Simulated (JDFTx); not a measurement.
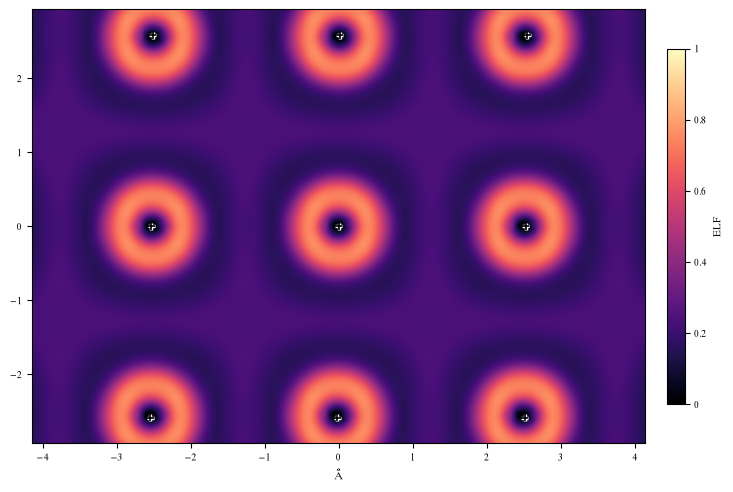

The electron localisation function on a plane through atoms (crosses mark nuclei in the plane).

Method: Kohn-Sham DFT of a periodic cell, PBEsol, PseudoDojo-SR-PBEsol-0.4.1-standard (JDFTx 1.7.0 (patched build)).

Candidates:
A. Cu, a = 2.53 Å, b = 2.54 Å, c = 2.56 Å, α = 90.19°, β = 119.27°, γ = 119.74°. Space group P-1; changed on purpose from its base cell (cell strained at random at fixed volume); computed pressure about −7 GPa in this cell.
B. SnSe, a = 5.94 Å, b = 5.94 Å, c = 5.94 Å, α = 90.00°, β = 90.00°, γ = 90.00°. Space group Fm-3m.
C. Mg2Ge, a = 6.38 Å, b = 6.38 Å, c = 6.38 Å, α = 90.00°, β = 90.00°, γ = 90.00°. Space group Fm-3m.

Which system is this?

Answer. Candidate A: Cu on the (011̄) plane of the conventional cell, which holds Cu. Cu–Cu (2.53 Å): the ELF is about 0.20 at the midpoint (no shared electron pair shows on this line). Cu–Cu (2.58 Å): the ELF is about 0.25 at the midpoint (no localised pair shows between them).

Wall time of the runs: PBEsol equation of state (2 atoms), 2.7 min; PBEsol single point (2 runs), 2.6 to 9.5 min each. They ran on one thread of Arm Neoverse V1. Launch command of the longest: `jdftx -c 1 -i Cu.in -o Cu.out`. This isn't a like-for-like benchmark. The hosts were shared, so the times are rough.
